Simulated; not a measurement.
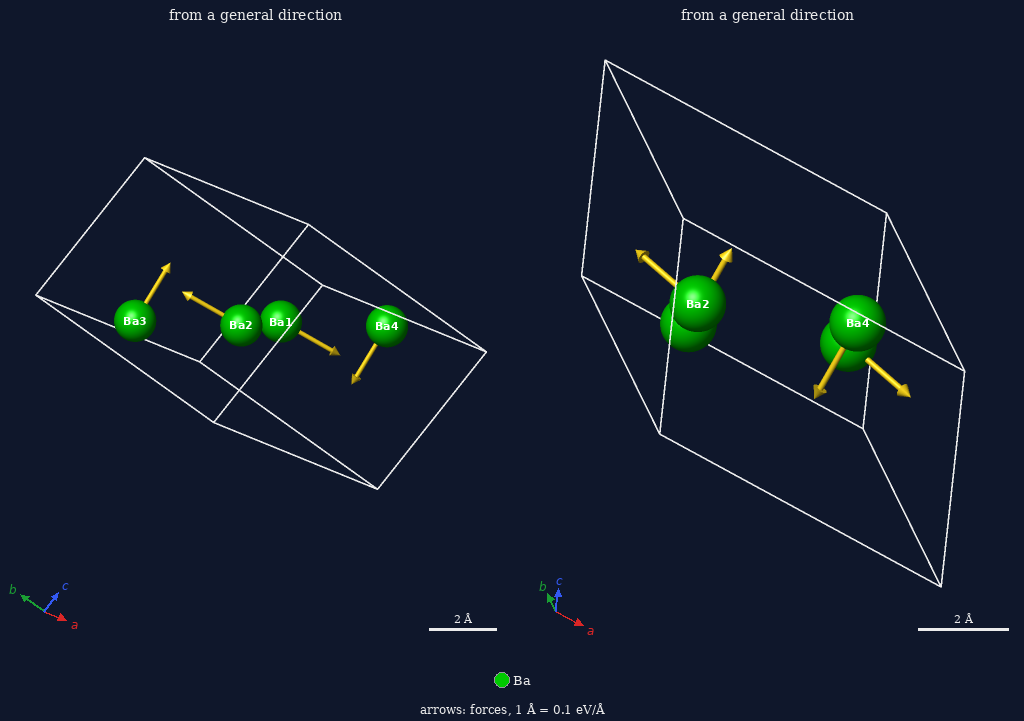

We look at a spheres-only model of the crystal from two general directions. The lines enclose the simulation cell; boundary atoms appear with their images. The arrows are the computed forces on the atoms.

System: Ba. The numbers come from DFT PBEsol, scalar-relativistic, plane waves, PAW, using wavefunction cutoff 420 eV, 8×8×8 k-mesh, Gaussian smearing of 0.1 eV, no spin polarisation.

Judging by the arrows, is the geometry relaxed?

No. The atoms still feel forces of up to about 0.15 eV/Å, above a usual threshold of 0.01 to 0.03 eV/Å.

Where does the largest force act?

All Ba atoms, about 0.15 eV/Å.

The starting point was a structure listed in the Materials Project. The cell was then strained or its atoms displaced on purpose. It was the input of a calculation with the program.

The PBEsol single point behind this (4 atoms in its input) took 66 s of wall time on one thread (processor not recorded). Command: `dft run input.yaml --threads 1 --pin off --max-ram 1331MiB --backend cpu --events-out ev --progress --plain --runs-dir out`. The program was a development build.
